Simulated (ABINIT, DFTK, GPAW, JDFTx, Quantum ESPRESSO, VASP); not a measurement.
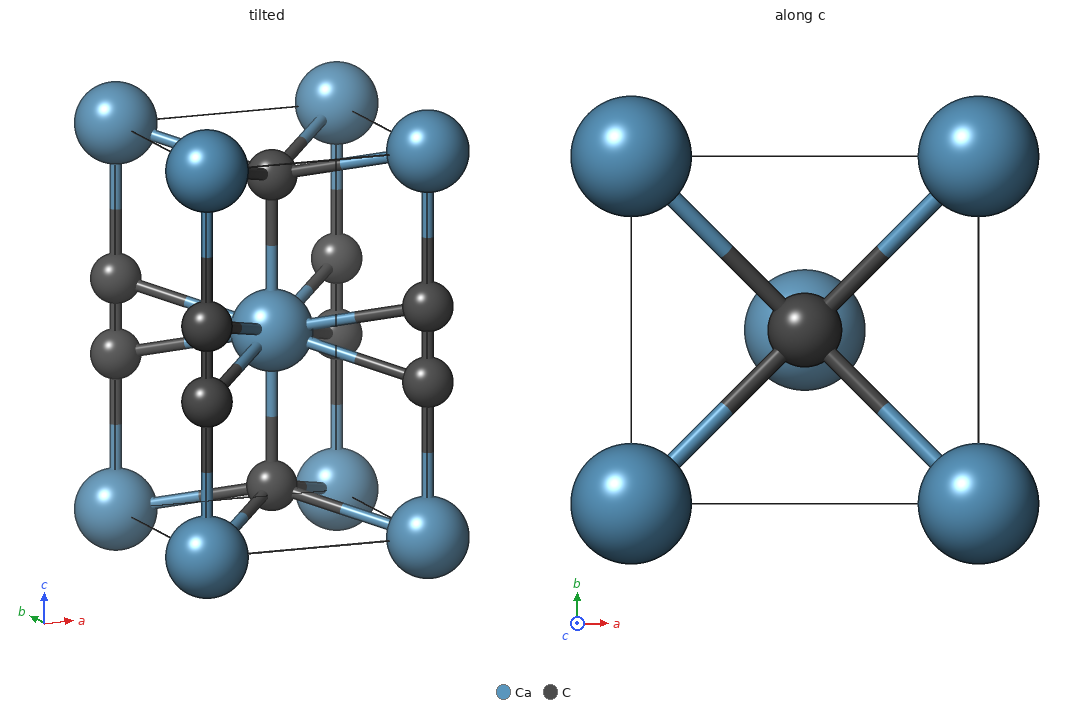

CaC2, space group I4/mmm (No. 139), a = 3.869 Å, b = 3.869 Å, c = 6.404 Å, α = 90.00°, β = 90.00°, γ = 90.00°. The image is a ball-and-stick drawing of a crystal, viewed slightly off an axis and along the c axis. The edges of the conventional unit cell are marked. The cell is a structure listed in the Materials Project. It needn't be the stable form of this composition.

One fixed geometry in six programs or potential sets. Alike in all runs: functional PBE; k mesh 10 × 10 × 10 on the run's cell of 3 atoms; occupations fermi-dirac, width 0.05 eV; no spin polarisation; no spin-orbit coupling.

| program | gap (eV) | pressure (GPa) |
| --- | --- | --- |
| DFTK (PseudoDojo 0.4.1 standard) | ? | ? |
| JDFTx (PseudoDojo 0.5 standard) | 1.34 | 0.9 |
| VASP (PBE potentials, release 64 Ca_sv, C) | 1.33 | 1.3 |
| Quantum ESPRESSO (SSSP 1.3 efficiency) | 1.34 | 1.0 |
| ABINIT (JTH PAW PBE v2.0) | 1.33 | 0.9 |
| GPAW (PAW data 1.2.1) | 1.34 | 1.1 |

### What does DFTK (PseudoDojo 0.4.1 standard) give?

A gap of 1.34 eV and a pressure of 0.9 GPa. The other rows span 1.33 to 1.34 eV and 0.9 to 1.3 GPa.

Gaps are the least found on the k-mesh, which can miss the band edges. Plane-wave pressures hold the error of each finite cutoff.

Notes on single rows: JDFTx (PseudoDojo 0.5 standard): the empty levels aren't tightly converged; ABINIT (JTH PAW PBE v2.0): the atomic spheres overlap.

Timing: PBE single point in GPAW, 67 s on one thread. Each time covers all that its run computed. The hosts were shared with other jobs. The version of Quantum ESPRESSO was 7.5.
